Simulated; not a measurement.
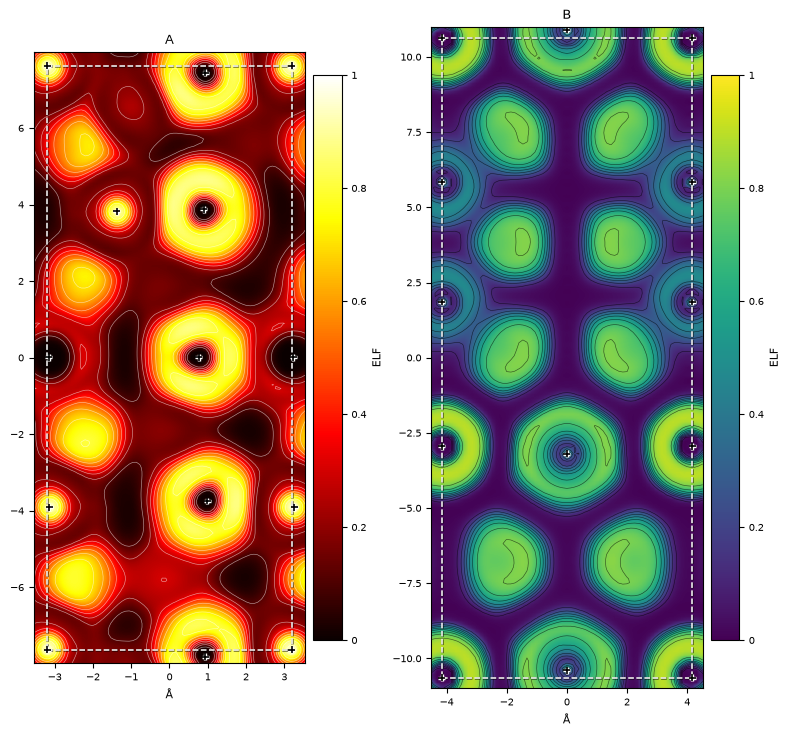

The ELF of 2 systems, each on a plane through atoms (crosses mark nuclei in the plane).

All numbers below come from DFT r2SCAN, scalar-relativistic, plane waves, PAW.

System 1: Cu4SnS4, the (110) plane of the conventional cell. Space group Pnma; a structure from a database of computed crystals, not necessarily the ambient phase; not relaxed (largest force 0.3 eV/Å); computed pressure about 2 GPa in this cell; computed without spin polarisation.

```cif
data_structure
_symmetry_space_group_name_H-M 'P 1'
_symmetry_Int_Tables_number 1
_cell_length_a 13.2770
_cell_length_b 7.5366
_cell_length_c 6.3944
_cell_angle_alpha 90.000
_cell_angle_beta 90.000
_cell_angle_gamma 90.000
_cell_volume 639.85
loop_
_atom_site_label
_atom_site_type_symbol
_atom_site_fract_x
_atom_site_fract_y
_atom_site_fract_z
_atom_site_occupancy
Cu1 Cu 0.82546 0.25000 0.93912 1
Cu2 Cu 0.16637 0.48585 0.61232 1
Cu3 Cu 0.67454 0.75000 0.43912 1
Cu4 Cu 0.92013 0.25000 0.60295 1
Cu5 Cu 0.33363 0.51415 0.11232 1
Cu6 Cu 0.17454 0.75000 0.06088 1
Cu7 Cu 0.16637 0.01415 0.61232 1
Cu8 Cu 0.66637 0.48585 0.88768 1
Cu9 Cu 0.66637 0.01415 0.88768 1
Cu10 Cu 0.83363 0.51415 0.38768 1
Cu11 Cu 0.33363 0.98585 0.11232 1
Cu12 Cu 0.32546 0.25000 0.56088 1
Cu13 Cu 0.83363 0.98585 0.38768 1
Cu14 Cu 0.57987 0.75000 0.10295 1
Cu15 Cu 0.07987 0.75000 0.39705 1
Cu16 Cu 0.42013 0.25000 0.89705 1
Sn1 Sn 0.92125 0.75000 0.89118 1
Sn2 Sn 0.07875 0.25000 0.10882 1
Sn3 Sn 0.42125 0.75000 0.60882 1
Sn4 Sn 0.57875 0.25000 0.39118 1
S1 S 0.40417 0.25000 0.25103 1
S2 S 0.67569 0.50223 0.24357 1
S3 S 0.17569 0.99777 0.25643 1
S4 S 0.92148 0.75000 0.27808 1
S5 S 0.07852 0.25000 0.72192 1
S6 S 0.90417 0.25000 0.24897 1
S7 S 0.82431 0.49777 0.74357 1
S8 S 0.17569 0.50223 0.25643 1
S9 S 0.09583 0.75000 0.75103 1
S10 S 0.59583 0.75000 0.74897 1
S11 S 0.82431 0.00223 0.74357 1
S12 S 0.57852 0.25000 0.77808 1
S13 S 0.32431 0.49777 0.75643 1
S14 S 0.67569 0.99777 0.24357 1
S15 S 0.32431 0.00223 0.75643 1
S16 S 0.42148 0.75000 0.22192 1
```

System 2: Cs3Bi2I9, the (010) plane of the conventional cell. Space group P6₃/mmc.

Match each panel to its system.

Answer. Panel A is system 1, Cu4SnS4: the plane holds Cu, Sn and S. Sn–S (2.47 Å): the ELF peaks at about 0.85 in the valence shell of S, 0.8 Å from its nucleus, and is about 0.60 at the midpoint. Panel B is system 2, Cs3Bi2I9: the plane holds Cs, Bi and I.

Timing: of two timed runs behind this (r2SCAN single point; inputs of 28 to 36 atoms), the shorter took 21 min of wall time and the longer 28 min, on 8 threads of Intel Xeon at 2.5 GHz (Skylake/Cascade Lake). Launch command: `dft run input.yaml --threads 8 --pin off --max-ram 22528MiB --backend cpu --events-out ev --progress --plain --runs-dir out`. The hosts were shared, and the program was a development build.
